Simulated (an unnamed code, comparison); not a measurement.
System: SiO₂ (alpha-quartz), space group P3_121 (No. 152).

Computed with the unnamed code: density functional and related methods for the ideal system with static nuclei, beside a published experiment.

The measurement: powder XRD, Rietveld refinement; minor phase in multiphase steam-pyrolysed phosphate tailings.

Settings: LDA: 420 eV, k mesh 6×6×4, own relaxed cell; PBE: 420 eV, k mesh 6×6×4, own relaxed cell; PBE+D3(BJ): 420 eV, k mesh 6×6×4, own relaxed cell; PBEsol: 420 eV, k mesh 6×6×4, own relaxed cell; r2SCAN: 500 eV, k mesh 6×6×4, own relaxed cell.

Predict the lattice constant a (P3_121, standard setting, hexagonal axes) by several levels of theory beside the measured value. The cases: LDA; PBE; PBE+D3(BJ); PBEsol; r2SCAN.

The measured value is 4.9195 ± 0.0014 Å. Within the uncertainty of the measurement: PBE+D3(BJ); r2SCAN. From nearest to farthest: PBE+D3(BJ) 4.920 (under 0.05 % off); r2SCAN 4.921 (under 0.05 % off); PBEsol 4.949 (+0.6 %); LDA 4.867 (−1.1 %); PBE 5.022 (+2.1 %) (values in Å). The measurement lies within the span of the levels: LDA falls short and PBE overshoots, the usual pattern of over- and underbinding.

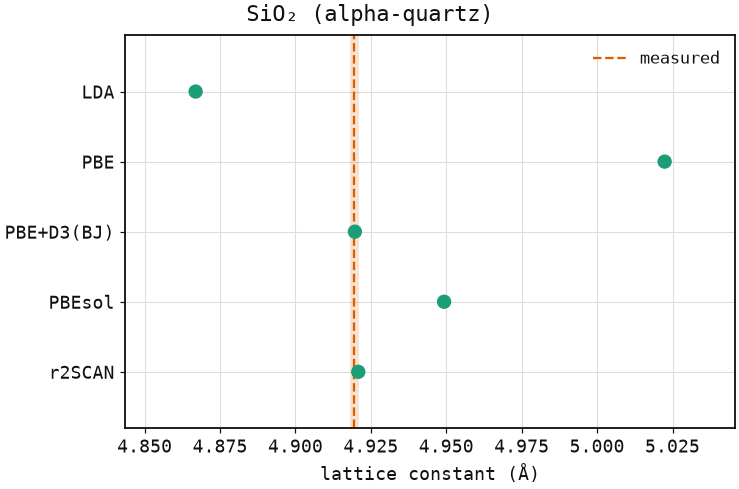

Note: about the measurement: impurity phase in multiphase pyrolysed phosphate tailings, not a pure sample; larger refinement uncertainty; about the measurement and the calculation: same cell edge of the same alpha-quartz phase, refined separately although quartz is a minor phase in the powder; runs made as convergence tests (coarser mesh, lower cutoff, thinner slab) are left out here.

Notes kept with the whole set of runs made for this paper; some concern runs or levels that aren't shown here:
- Warning in the output of PBE, cutoff lowered to 240 eV probe on 6×6×4, PBE, cutoff lowered to 240 eV prerelax on 6×6×4, PBE, cutoff lowered to 240 eV relax on 6×6×4, PBE, cutoff lowered to 240 eV tight on 6×6×4: Warning: basis.ecutwfc = 240 eV is below the records' recommended 420 eV, and the density's cutoff is lower with it unless basis.ecutrho_ratio is high enough to keep the records' density cutoff: compare with a run at a higher cutoff
- The levels marked 'coarse k mesh' or 'cutoff lowered' are unconverged on purpose, to show what the saving costs.
- The runs used are flagged as follows: the cutoff lies below the one recommended for the datasets (PBE, cutoff lowered to 240 eV probe on 6×6×4, PBE, cutoff lowered to 240 eV prerelax on 6×6×4, PBE, cutoff lowered to 240 eV relax on 6×6×4, PBE, cutoff lowered to 240 eV tight on 6×6×4).
- Finished on this crystal but giving none of the quantities compared: dielectric-dependent PBE0.

Time and hardware: 17 of the runs behind this (unnamed code; inputs of 9 atoms) took 1.4 s to 1.9 min of wall time each (median 20 s), on 1 to 4 threads of various Arm Neoverse and Intel Xeon processors. For example: PBEsol single point, 2.4 s on 4 threads; PBE single point (3 runs), 1.4 to 8.1 s each on 1 to 4 threads; PBEsol cell relaxation (2 runs), 15 to 23 s each on 4 threads; PBE+D3(BJ) cell relaxation, 24 s on 4 threads; LDA cell relaxation, 27 s on 4 threads; r2SCAN cell relaxation, 33 s on 4 threads. Launch command of the longest: `dft run input.yaml --threads 1 --pin off --max-ram 2560MiB --backend cpu --events-out ev --progress --plain --runs-dir out`. This isn't a like-for-like benchmark. The hosts were shared with other jobs. The unnamed code was a development build.
